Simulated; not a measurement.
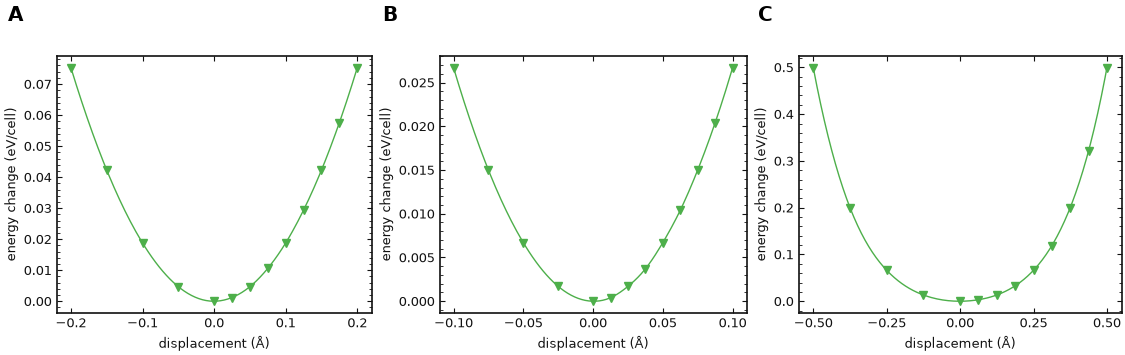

Each panel shows the energy change against displacement for one of these solids: CdF₂, Fm-3m (No. 225), 13.0 Å³/atom, moved element Cd, direction [0.0, 1.0, 0.0]; LiF, Fm-3m (No. 225), 8.2 Å³/atom, moved element Li, direction [0.0, 0.0, -1.0]; ZnAu, Pm-3m (No. 221), 15.6 Å³/atom, moved element Zn, direction [0.0, 0.0, 1.0].

Computed with an electronic-structure code: all atoms of one element of a crystal moved along a line, all else fixed, by plane-wave density functional theory with PAW datasets, free energies less that of the undisturbed cell, pressure positive in compression; scalar-relativistic. Level: PBE, no spin polarisation.

Which panel belongs to which solid?

Answer. A is ZnAu (energy change from 0.0000 eV/cell to 0.0753 eV/cell); B is CdF₂ (energy change from 0.0000 eV/cell to 0.0267 eV/cell); C is LiF (energy change from 0.0000 eV/cell to 0.4994 eV/cell).

For CdF₂, limits of the calculation: reference crystal is not relaxed.

For LiF, limits of the calculation: reference crystal is not relaxed.

For ZnAu, limits of the calculation: reference crystal is not relaxed.

Timing: 27 of the runs behind this (PBE single point; inputs of 2 to 3 atoms) needed 0.7 to 28 s of wall time each (median 4.1 s), on one thread of Arm Neoverse V1 or Arm Neoverse V2. The hosts were shared, so the times are rough. The program was a development build.
